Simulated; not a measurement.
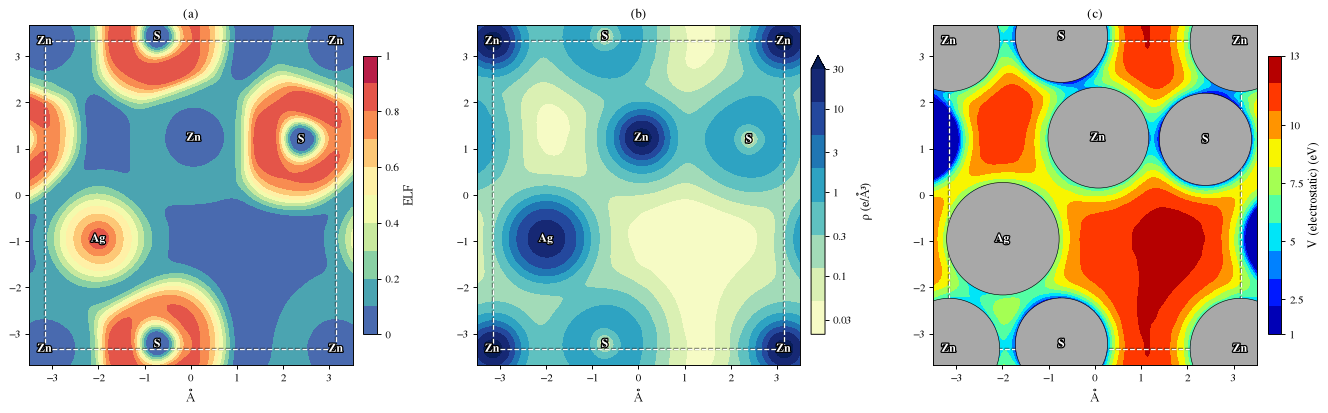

Zn$_{6}$AgS$_{6}$ (cell charge +1, with a compensating background) (cell with a defect). (a) ELF; (b) valence electron density; (c) electrostatic potential energy of an electron on the (001) plane of the calculation cell. Grey discs cover the atomic cores in the potential map.

Computed with DFT PBE, scalar-relativistic, plane waves, PAW.

The density is the valence pseudo-density of a PAW calculation; it isn't the true density close to the nuclei.

```cif
data_structure
_symmetry_space_group_name_H-M 'P 1'
_symmetry_Int_Tables_number 1
_cell_length_a 6.3046
_cell_length_b 6.6581
_cell_length_c 6.6581
_cell_angle_alpha 120.000
_cell_angle_beta 90.000
_cell_angle_gamma 90.000
_cell_volume 242.04
loop_
_atom_site_label
_atom_site_type_symbol
_atom_site_fract_x
_atom_site_fract_y
_atom_site_fract_z
_atom_site_occupancy
Zn1 Zn 0.99552 0.35759 0.35730 1
Zn2 Zn 0.99552 0.64225 0.99963 1
Zn3 Zn 0.99551 0.99992 0.64196 1
Zn4 Zn 0.50753 0.67138 0.67108 1
Zn5 Zn 0.50753 0.99992 0.32817 1
Zn6 Zn 0.50753 0.32846 0.99962 1
S1 S 0.38076 0.34220 0.34191 1
S2 S 0.38076 0.65764 0.99963 1
S3 S 0.38075 0.99992 0.65735 1
S4 S 0.87506 0.67690 0.67661 1
S5 S 0.87506 0.99992 0.32264 1
S6 S 0.87506 0.32294 0.99963 1
Ag1 Ag 0.17967 0.99992 0.99963 1
```

Q: What do the fields say about this system?

A:
- The section cuts through Zn, S and Ag sites.
- Zn–S (2.26 Å): ρ at the midpoint is about 0.59 e/Å³; the ELF peaks at about 0.90 in the valence shell of S, 0.8 Å from its nucleus, and is about 0.60 at the midpoint.
- Ag–S (2.61 Å): ρ is about 0.34 e/Å³ halfway; the ELF peaks at about 0.75 in the valence shell of S, 0.8 Å from its nucleus, and drops to about 0.15 between the two atoms.
- Zn–S (2.33 Å): ρ is about 0.5 e/Å³ halfway; the ELF peaks at about 0.90 in the valence shell of S, 0.8 Å from its nucleus, and is about 0.55 at the midpoint.
- Zn–S (2.43 Å): ρ is about 0.43 e/Å³ halfway; the ELF peaks at about 0.90 in the valence shell of S, 0.9 Å from its nucleus, and is about 0.55 at the midpoint.
- Between the atoms the lowest density in this plane is 0.01 e/Å³.
- The features right at Ag lie inside the PAW spheres, where the map follows smoothed inner orbitals and isn't to be read closely.
- Outside the cores the potential energy rises away from the atoms and is highest about 2.3 Å from the nearest atoms; its zero is arbitrary.

Q: Does the calculation give a band gap?

A: It is gapped, with a Kohn–Sham gap of 1.6 eV at the computed k-points, an upper bound to the gap of this method.

Time and hardware: the PBE relaxation behind this (13 atoms in its input) took 7.7 s on 4 threads of Intel Xeon 6975P-C (Granite Rapids), with a peak memory of 0.87 GiB. Command: `dft run input.yaml --threads 4 --pin off --max-ram 10240MiB --backend cpu --events-out ev --progress --plain --runs-dir out`. The host was shared, and the program was a development build.
